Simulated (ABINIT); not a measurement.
**MgO2: oneshot calculation (part 1 of 2)**

- system: MgO2 (3 atoms in the cell)
- method: Kohn-Sham DFT of a periodic cell, PBEsol, PseudoDojo NC SR PBEsol v0.4.1 standard (ABINIT 10.8.3)

The structure derives from a Materials Project entry. The run did not end well.

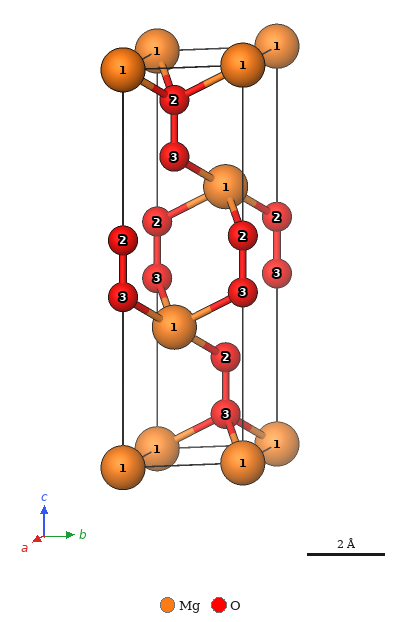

Figure 1. The structure as given in the input (ball-and-stick view of the cell 3 times as large as that of the calculation, set on its symmetry axes, seen slightly off an axis; atoms are numbered from 1 in the order of the input). Near neighbours in the crystal (not all of them lie inside the picture): Mg has 6 O at 2.11 Å; O has 3 Mg at 2.11 Å and 1 O at 1.49 Å.

## The input
```
ndtset 3

pp_dirpath "./"
pseudos "Mg.upf, O.upf"

acell 3*1.0
rprim
     3.0325588157     1.7508486486     6.6026631588
    -3.0325588157     1.7508486486     6.6026631588
     0.0000000000    -3.5016972973     6.6026631588
ntypat 2
znucl 12 8
natom 3
typat 1 2 2
xred
            0.0            0.0            0.0
   0.5712140000   0.5712140000   0.5712140000
   0.4287860000   0.4287860000   0.4287860000

ecut 1034.032677 eV

kptopt 1
ngkpt 6 6 6
nshiftk 1
shiftk 0.0 0.0 0.0
istwfk *1

ixc -116133

occopt 1

nstep 80
diemac 6.0

iomode 3
prteig 0
prtebands 0

nband1 11
tolvrs1 1.0e-12
prtden1 1
prtwf1 0

iscf2 -2
getden2 1
nband2 23
nbdbuf2 4
tolwfr2 1.0e-12
nstep2 120
prtden2 0

optdriver3 4
getwfk3 2
nband3 19
ecutsigx3 38.0
ecutwfn3 38.0
symsigma3 1
gwcalctyp3 15
ixc_sigma3 -428
getden3 1
fftgw3 01
gw_qprange3 -15
```

Hardware: 1 thread of AMD EPYC (Zen 3), 189 GiB of memory available, shared host.

Command:
```bash
abinit run.abi > log 2>&1
```

## Output
```
.Version 10.8.3 of ABINIT
 DATASET    1 : space group R-3 m (#166); Bravais hR (rhombohedral)
================================================================================
 Values of the parameters that define the memory need for DATASET  1.
     intxc =       0    ionmov =       0      iscf =       7    lmnmax =       5
     lnmax =       5     mgfft =      45  mpssoang =       3    mqgrid =    3001
     natom =       3  nloc_mem =       1    nspden =       1   nspinor =       1
    nsppol =       1      nsym =      12    n1xccc =    2501    ntypat =       2
    occopt =       1   xclevel =       2
       mpw =        2382          nfft =       91125          nkpt =          32
================================================================================
================================================================================

 DATASET    2 : space group R-3 m (#166); Bravais hR (rhombohedral)
================================================================================
 Values of the parameters that define the memory need for DATASET  2.
     intxc =       0    ionmov =       0      iscf =      -2    lmnmax =       5
     lnmax =       5     mgfft =      45  mpssoang =       3    mqgrid =    3001
     natom =       3  nloc_mem =       1    nspden =       1   nspinor =       1
    nsppol =       1      nsym =      12    n1xccc =    2501    ntypat =       2
    occopt =       1   xclevel =       2
       mpw =        2382          nfft =       91125          nkpt =          32
================================================================================
================================================================================

 DATASET    3 : space group R-3 m (#166); Bravais hR (rhombohedral)
================================================================================
 Values of the parameters that define the memory need for DATASET  3.
     intxc =       0    ionmov =       0      iscf =       7    lmnmax =       5
     lnmax =       5     mgfft =      45  mpssoang =       3    mqgrid =    3001
     natom =       3  nloc_mem =       1    nspden =       1   nspinor =       1
    nsppol =       1      nsym =      12    n1xccc =    2501    ntypat =       2
    occopt =       1   xclevel =       2
       mpw =        2382          nfft =       91125          nkpt =          32
================================================================================
================================================================================

--------------------------------------------------------------------------------
------------- Echo of variables that govern the present computation ------------
--------------------------------------------------------------------------------
 -outvars: echo values of preprocessed input variables --------
            acell      1.0000000000E+00  1.0000000000E+00  1.0000000000E+00 Bohr
              amu      2.43050000E+01  1.59994000E+01
           diemac      6.00000000E+00
             ecut1     3.80000000E+01 Hartree
             ecut2     3.80000000E+01 Hartree
             ecut3     3.80000000E+01 Hartree
         ecutsigx1     0.00000000E+00 Hartree
         ecutsigx2     0.00000000E+00 Hartree
         ecutsigx3     3.80000000E+01 Hartree
          ecutwfn1     0.00000000E+00 Hartree
          ecutwfn2     0.00000000E+00 Hartree
          ecutwfn3     3.80000000E+01 Hartree
            fftgw1         21
            fftgw2         21
            fftgw3          1
           getden1          0
           getden2          1
           getden3          1
           getwfk1          0
           getwfk2          0
           getwfk3          2
        gwcalctyp1          0
        gwcalctyp2          0
        gwcalctyp3         15
       gw_qprange1          0
       gw_qprange2          0
       gw_qprange3        -15
             iscf1          7
             iscf2         -2
             iscf3          7
              ixc     -116133
        ixc_sigma1          1
        ixc_sigma2          1
        ixc_sigma3       -428
           jdtset        1    2    3
                       outvar_i_n : Printing only first  50 k-points.
         kptrlatt        6    0    0      0    6    0      0    0    6
          kptrlen      3.63907058E+01
            natom           3
            nband1         11
            nband2         23
            nband3         19
          nbandhf          11
           nbdbuf1          0
           nbdbuf2          4
           nbdbuf3          0
           ndtset           3
            ngfft          45      45      45
             nkpt          32
           nkpthf         216
          npwsigx1          0
          npwsigx2          0
          npwsigx3       2365
            nstep1         80
            nstep2        120
            nstep3         80
             nsym          12
           ntypat           2
        optdriver1          0
        optdriver2          0
        optdriver3          4
           prtden1          1
           prtden2          0
           prtden3          1
        prtebands           0
           prteig           0
            prtwf1          0
            prtwf2          1
            prtwf3          1
            rprim      3.0325588157E+00  1.7508486486E+00  6.6026631588E+00
                      -3.0325588157E+00  1.7508486486E+00  6.6026631588E+00
                       0.0000000000E+00 -3.5016972973E+00  6.6026631588E+00
          spgroup         166
           tolvrs1     1.00000000E-12
           tolvrs2     0.00000000E+00
           tolvrs3     0.00000000E+00
           tolwfr1     0.00000000E+00
           tolwfr2     1.00000000E-12
           tolwfr3     0.00000000E+00
            typat      1  2  2
          usefock1          0
          usefock2          0
          usefock3          1
           xangst      0.0000000000E+00  0.0000000000E+00  0.0000000000E+00
                      -4.3824844125E-17 -3.0227332976E-11  5.9874289431E+00
                      -1.3012782400E-17 -2.2690363182E-11  4.4945076745E+00
            xcart      0.0000000000E+00  0.0000000000E+00  0.0000000000E+00
                      -8.2816952907E-17 -5.7121380841E-11  1.1314600901E+01
                      -2.4590594871E-17 -4.2878572111E-11  8.4933885756E+00
             xred      0.0000000000E+00  0.0000000000E+00  0.0000000000E+00
                       5.7121400000E-01  5.7121400000E-01  5.7121400000E-01
                       4.2878600000E-01  4.2878600000E-01  4.2878600000E-01
            znucl       12.00000    8.00000

================================================================================

 chkinp: Checking input parameters for consistency, jdtset=   1.

 chkinp: Checking input parameters for consistency, jdtset=   2.

 chkinp: Checking input parameters for consistency, jdtset=   3.

================================================================================
== DATASET  1 ==================================================================

--- !DatasetInfo
iteration_state: {dtset: 1, }
dimensions: {natom: 3, nkpt: 32, mband: 11, nsppol: 1, nspinor: 1, nspden: 1, mpw: 2382, }
cutoff_energies: {ecut:  38.0, pawecutdg:  -1.0, }
electrons: {nelect:   2.20000000E+01, charge:   0.00000000E+00, occopt:   1.00000000E+00, tsmear:   1.00000000E-02, }
meta: {optdriver: 0, ionmov: 0, optcell: 0, iscf: 7, paral_kgb: 0, }
...

 Real(R)+Recip(G) space primitive vectors, cartesian coordinates (Bohr,Bohr^-1):
 R(1)=  3.0325588  1.7508486  6.6026632  G(1)=  0.1648773  0.0951919  0.0504847
 R(2)= -3.0325588  1.7508486  6.6026632  G(2)= -0.1648773  0.0951919  0.0504847
 R(3)=  0.0000000 -3.5016973  6.6026632  G(3)=  0.0000000 -0.1903839  0.0504847
 Unit cell volume ucvol=  2.1034308E+02 bohr^3
 Angles (23,13,12)=  4.78776427E+01  4.78776427E+01  4.78776427E+01 degrees

 getcut: wavevector=  0.0000  0.0000  0.0000  ngfft=  45  45  45
         ecut(hartree)=     38.000   => boxcut(ratio)=   2.12191

--- Pseudopotential description ------------------------------------------------
- pspini: atom type   1  psp file is ./Mg.upf
  12.00000  10.00000  180301                  znucl, zion, pspdat
12 -116133 1 -1 1510                          pspcod,pspxc,lmax,lloc,mmax
     nproj     2     2     0

- pspini: atom type   2  psp file is ./O.upf
   8.00000   6.00000  180301                  znucl, zion, pspdat
12 -116133 2 -1 936                           pspcod,pspxc,lmax,lloc,mmax
     nproj     2     2     1

   4.76090348E+02                                ecore*ucvol(ha*bohr**3)
--------------------------------------------------------------------------------

================================================================================

--- !BeginCycle
iteration_state: {dtset: 1, }
solver: {iscf: 7, nstep: 80, nline: 4, wfoptalg: 0, }
tolerances: {tolvrs: 1.00E-12, }
...

     iter   Etot(hartree)      deltaE(h)  residm     vres2
 ETOT  1  -92.118339195257    -9.212E+01 2.016E-01 2.334E+02
 ETOT  2  -92.274493629330    -1.562E-01 1.087E-02 1.253E+02
 ETOT  3  -92.293870032175    -1.938E-02 2.168E-03 5.523E+00
 ETOT  4  -92.294539964077    -6.699E-04 7.108E-04 3.792E-02
 ETOT  5  -92.294560304266    -2.034E-05 6.298E-05 5.390E-03
 ETOT  6  -92.294563295137    -2.991E-06 3.275E-05 2.197E-04
 ETOT  7  -92.294563748851    -4.537E-07 2.969E-06 3.883E-06
 ETOT  8  -92.294563828818    -7.997E-08 1.556E-06 9.469E-07
 ETOT  9  -92.294563844157    -1.534E-08 1.408E-07 2.365E-08
 ETOT 10  -92.294563847169    -3.012E-09 7.423E-08 5.094E-08
 ETOT 11  -92.294563847788    -6.195E-10 6.709E-09 7.115E-10
 ETOT 12  -92.294563847914    -1.262E-10 3.548E-09 2.273E-09
 ETOT 13  -92.294563847942    -2.760E-11 3.201E-10 8.248E-11
 ETOT 14  -92.294563847948    -6.168E-12 1.697E-10 1.150E-10
 ETOT 15  -92.294563847949    -1.165E-12 1.527E-11 6.643E-12
 ETOT 16  -92.294563847948     6.963E-13 8.012E-12 1.041E-12
 ETOT 17  -92.294563847948     5.684E-14 5.397E-13 2.016E-15

 At SCF step   17       vres2   =  2.02E-15 < tolvrs=  1.00E-12 =>converged.

 Cartesian components of stress tensor (hartree/bohr^3)
  sigma(1 1)=  1.63329358E-04  sigma(3 2)=  5.51470192E-14
  sigma(2 2)=  1.63329357E-04  sigma(3 1)=  0.00000000E+00
  sigma(3 3)=  2.77956408E-04  sigma(2 1)=  0.00000000E+00
```

Timing: the ABINIT run behind this (3 atoms in its input) was stopped at its time limit after 22 min of wall time on one thread of AMD EPYC (Zen 3). The machine was shared with other jobs.
